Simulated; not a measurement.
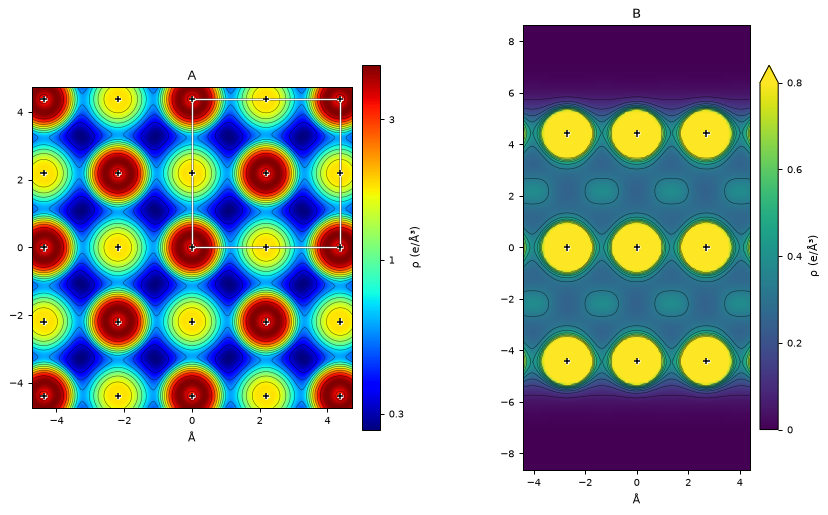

The valence pseudo-density of 2 systems, each on a plane through atoms (crosses mark nuclei in the plane).

These are results of DFT PBEsol, scalar-relativistic, plane waves, PAW, not measurements.

System 1: Mo (slab), the (010) plane of the calculation cell, a cut from vacuum to vacuum. Not relaxed (largest force 0.7 eV/Å); computed without spin polarisation.

```cif
data_structure
_symmetry_space_group_name_H-M 'P 1'
_symmetry_Int_Tables_number 1
_cell_length_a 2.7101
_cell_length_b 2.7101
_cell_length_c 23.8510
_cell_angle_alpha 90.000
_cell_angle_beta 90.000
_cell_angle_gamma 109.471
_cell_volume 165.15
loop_
_atom_site_label
_atom_site_type_symbol
_atom_site_fract_x
_atom_site_fract_y
_atom_site_fract_z
_atom_site_occupancy
Mo1 Mo 0.50000 0.50000 0.31445 1
Mo2 Mo 0.00000 0.00000 0.40723 1
Mo3 Mo 0.50000 0.50000 0.50000 1
Mo4 Mo 0.00000 0.00000 0.59277 1
Mo5 Mo 0.50000 0.50000 0.68555 1
```

System 2: TaC, the (010) plane of the conventional cell. Space group Fm-3m; a cell that goes back to a database of computed crystals (as listed there, or changed since), not necessarily the ambient phase; computed pressure about 15 GPa in this cell; computed without spin polarisation.

```yaml
crystal:
  lattice:
    - [4.38077, 0.00000, 0.00000]
    - [0.00000, 4.38077, 0.00000]
    - [0.00000, 0.00000, 4.38077]
  atoms:
    - { symbol: Ta, position: [0.00000, 0.00000, 0.00000] }
    - { symbol: Ta, position: [0.50000, 0.50000, 0.00000] }
    - { symbol: Ta, position: [0.50000, 0.00000, 0.50000] }
    - { symbol: Ta, position: [0.00000, 0.50000, 0.50000] }
    - { symbol: C, position: [0.50000, 0.00000, 0.00000] }
    - { symbol: C, position: [0.00000, 0.50000, 0.00000] }
    - { symbol: C, position: [0.00000, 0.00000, 0.50000] }
    - { symbol: C, position: [0.50000, 0.50000, 0.50000] }
```

**Which map belongs to which system?**

Panel A is system 2, TaC: the plane holds Ta and C. Ta–C (2.19 Å): ρ at the midpoint is about 0.61 e/Å³. Panel B is system 1, Mo: the plane holds Mo. Mo–Mo (2.71 Å): ρ is about 0.39 e/Å³ halfway.

Timing: of two timed runs behind this (inputs of 2 to 5 atoms), the shorter needed 8.9 s of wall time and the longer 61 s, on one thread of AMD EPYC 7R43 (Zen 3) or Intel Xeon Platinum 8488C (Sapphire Rapids). Among them: PBEsol single point, 61 s. Launch command: `dft run input.yaml --threads 1 --pin off --max-ram 2560MiB --backend cpu --events-out ev --progress --plain --runs-dir out`. The hosts were shared, so the times are rough. The program was a development build.
